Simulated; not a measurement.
The input:

```
crystal:
  lattice:
    - [2.0264997918, 1.1700002003, 6.74]
    - [-2.0264997918, 1.1700002003, 6.74]
    - [0.0, -2.3400004006, 6.74]
  atoms:
    - { symbol: La, position: [0.24216, 0.24216, 0.24216] }
    - { symbol: La, position: [0.75784, 0.75784, 0.75784] }
    - { symbol: O, position: [0.12227, 0.12227, 0.12227] }
    - { symbol: O, position: [0.87773, 0.87773, 0.87773] }
    - { symbol: F, position: [0.36998, 0.36998, 0.36998] }
    - { symbol: F, position: [0.63002, 0.63002, 0.63002] }
kpoints:
  mp_grid: { grid: [7, 7, 7] }
  band_path:
    path:
      - [0.0, 0.0, 0.0]
      - [0.5, 0.5, 0.5]
      - [0.8132442176, 0.1867557824, 0.5]
      - [0.5, -0.1867557824, 0.1867557824]
      - [0.5, 0.0, 0.0]
      - [0.0, 0.0, 0.0]
      - [0.3433778912, -0.3433778912, 0.0]
      - [0.6566221088, 0.0, 0.3433778912]
      - [0.5, 0.0, 0.5]
    npoints: 8
scf:
  occupations: { method: fermi_dirac, width: 0.02 }
hamiltonian:
  xc: pbe
  pseudopotentials: { kind: all_electron, lapw: { basis_error: 0.001 } }
output:
  forces: true
  stress: true
  eigenvalues: true
  populations: true
  dos: { projected: true, de: 0.2, e_range: [-14, 8] }
```

What does the calculation give for the electronic structure? The path is Γ–T–H2–H0–L–Γ–S0–S2–F.

An insulator. The gap along this path is 4.23 eV and direct: both edges lie between H0 and L. The top valence band spans 0.6 eV and the lowest conduction band 0.6 eV. The direct gaps are 4.89 eV at L, 4.26 eV at H0 and 5.41 eV at T. By projected weight, the top eV of the valence band is O 2p (80 %).

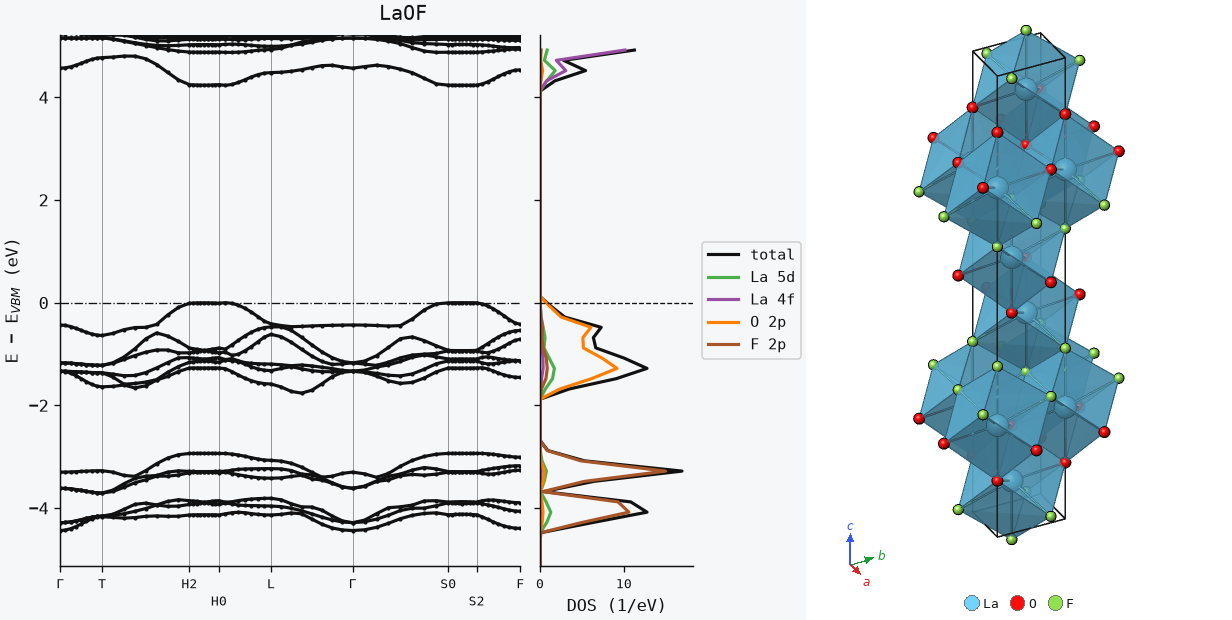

Band structure and density of states, beside the structure. Energies are counted from the top of the valence band. The path runs straight from each named point to the next. The partial curves are projected on atomic shells.

The run behind this (6 atoms in its input) needed 44 s of wall time on 2 threads (processor not recorded). The program was a development build.
